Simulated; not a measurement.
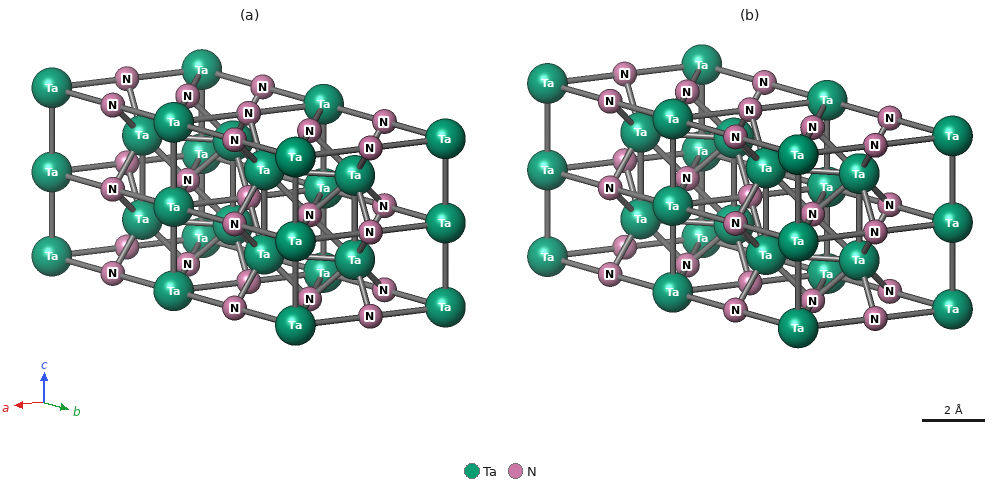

Left: a symmetric starting cell of TaN. Right: the same structure after one change, at the same scale. A ball-and-stick model of the cell of the calculation, repeated 1 × 2 × 2 with one cell outlined, seen from a free direction.

Method: DFT PBE, scalar-relativistic, plane waves, PAW. (plane-wave cutoff 420 eV; k-point mesh 9 × 9 × 12; occupations gaussian; smearing width 0.1 eV; no spin polarisation)

Q: What was changed?

A: All lengths are scaled by +2.9 % (volume +9.0 %), the atoms keeping their fractional coordinates. No relaxation follows. The starting cell wasn't computed here and needn't be at equilibrium, so the pressure needn't be due to the change alone.

Q: How do the computed properties respond?

A: The pressure is −14.4 GPa (not all of it need come from the change, since the unchanged cell can be under pressure at this level too). The principal stresses (compression positive) are −20.7 GPa along c and −11.3 GPa across it. All forces vanish by symmetry. Among the bonded contacts that change: Ta–Ta 2.994 → 3.081 Å, Ta–Ta 2.908 → 2.993 Å, N–Ta 2.592 → 2.668 Å, N–Ta 2.087 → 2.148 Å. The space group stays P6/mmm (No. 191).

Cost: the PBE single point behind this (6 atoms in its input) took 22 s on one thread (processor not recorded). The program was a development build.
